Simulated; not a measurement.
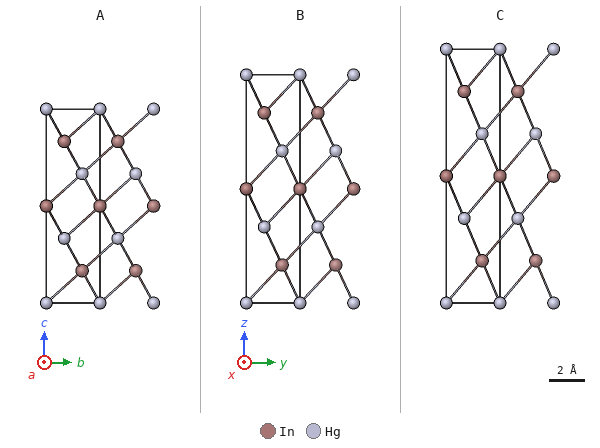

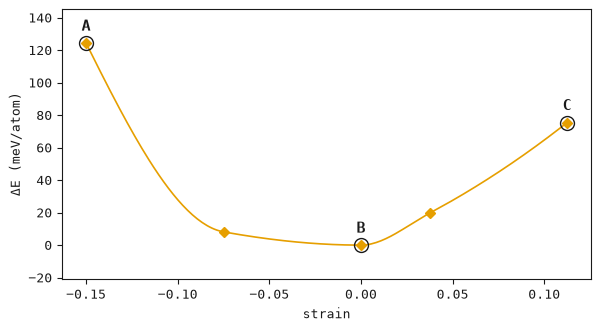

Energy scan for crystalline InHg (R-3m), in which the cell is strained along z alone, with the atoms kept at their fractional coordinates. x, y and z are the Cartesian axes of the input. The lettered frames are marked on the plot. A ball-and-stick model of the conventional cell (3 times the calculation's cell), repeated 2 × 2 × 1 with one cell outlined, seen along the a axis. Lengths and directions refer to the drawn axes.

Computed with DFT LDA, scalar-relativistic, plane waves, PAW. (plane-wave cutoff 420 eV; k-point mesh 15 × 15 × 15; occupations gaussian; smearing width 0.15 eV; no spin polarisation). Energies (free energies at the smearing named) are counted from the cell as listed in its source, which wasn't relaxed.

What does the scan show?

Answer. Of the computed points the lowest is at the strain 0.00, 0.0 meV/atom. The unrelaxed reference is under a pressure of −1.6 GPa, which tilts the curve. The distortion keeps the space group R-3m. At the strain −0.15 the cell of the drawing goes c 13.168 → 11.193 Å.

Cost: 5 of the runs behind this (LDA single point; inputs of 2 atoms) took 9.8 to 14 s of wall time each (median 11 s), on one thread (processor not recorded). The program was a development build.
